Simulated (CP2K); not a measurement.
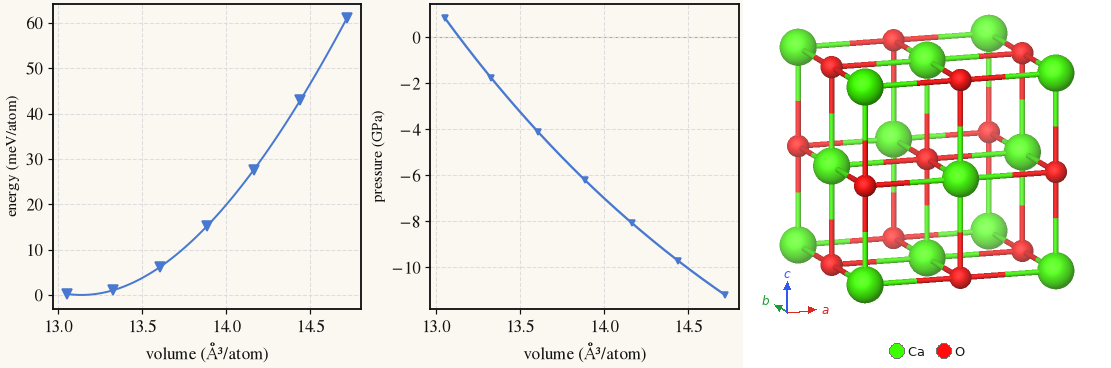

The plot gives the computed energy and pressure against volume for CaO, space group Fm-3m (No. 225). The conventional cell is drawn beside the plot.

Cell as given: a = 3.399 Å, b = 3.399 Å, c = 3.399 Å, α = 60.00°, β = 60.00°, γ = 60.00°; 2 atoms.

Computed with CP2K 2026.2: DFT in Gaussian orbitals with a plane-wave density, no spin polarisation; energies at scaled volumes of the given cell, shape and fractions fixed, counted from the fit's minimum, third-order Birch-Murnaghan fit. Level: LDA.

- k mesh: 10×10×10
- occupations: Fermi–Dirac
- smearing width: 0.1 eV
- potentials: GTH PADE with UZH TZVP basis
- density cutoff: 8163 eV
- program settings: ngrids 4, basis sets Ca TZVP-MOLOPT-PBE-GTH-q10, basis sets O TZVP-MOLOPT-PBE-GTH-q6, cutoff ry 600 Ry, rel cutoff ry 60 Ry

The numbers behind the figure:

```csv
volume (Å³/atom),energy (meV/atom),pressure (GPa)
13.05,0.23,0.86
13.33,1.07,-1.77
13.61,6.20,-4.11
13.89,15.17,-6.20
14.16,27.56,-8.06
14.44,43.00,-9.72
14.72,61.16,-11.20
```

Cost: the LDA equation of state behind this (2 atoms in its input) took 3.8 min of wall time on 2 threads of Arm Neoverse V1. The host was shared with other jobs, which can slow a run.
